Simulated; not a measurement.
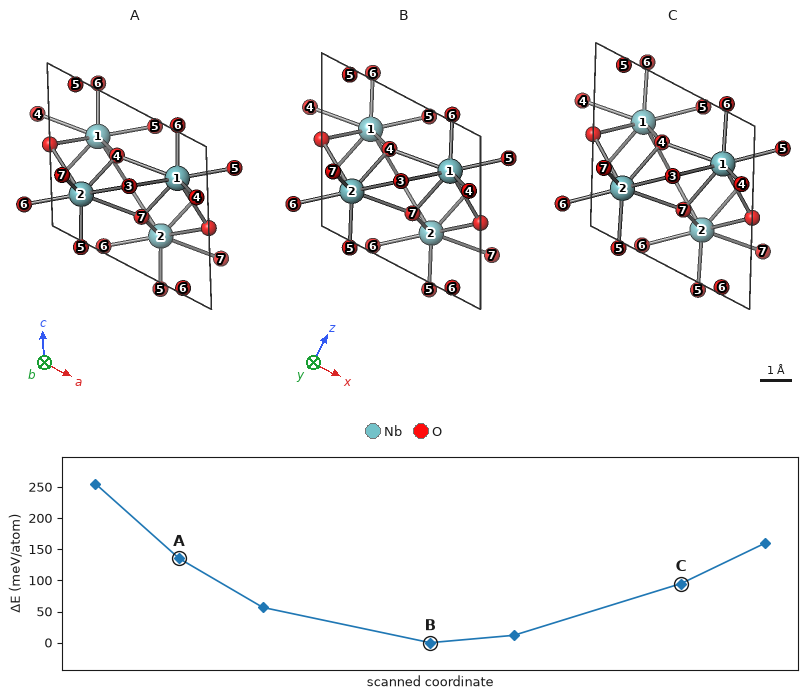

A scan of crystalline Nb₂O₅ (C2) along one coordinate. x, y and z are the Cartesian axes of the input. Style: ball-and-stick. Shown: the conventional cell (2 times the calculation's cell), along the b axis. Lengths and directions refer to the drawn axes.

These are results of DFT PBEsol, scalar-relativistic, plane waves, PAW, not measurements. Set-up: plane-wave cutoff 420 eV; k-point mesh 8 × 8 × 6; occupations gaussian; smearing width 0.05 eV; no spin polarisation. Energies (free energies at the smearing named) are counted from the relaxed crystal.

**What is being scanned?**

The cell is strained along z alone, with the atoms kept at their fractional coordinates. In the frames the strain is −0.075 (A), 0.00 (B), 0.075 (C). The lowest computed point lies at the strain 0.00 (0.0 meV/atom). At the ends of the scan the energy is 255.1 meV/atom (−0.10) and 159.6 meV/atom (0.10). The distortion keeps the space group C2. At the strain −0.10 the cell of the drawing goes c 5.742 → 5.299 Å, β 117.7° → 120.3°.

Time and hardware: 7 of the runs behind this (PBEsol single point; inputs of 7 atoms) needed 17 to 25 s of wall time each (median 21 s), on 2 threads of Intel Xeon Platinum 8259CL (Skylake/Cascade Lake). The hosts were shared, so the times are rough. The program was a development build.
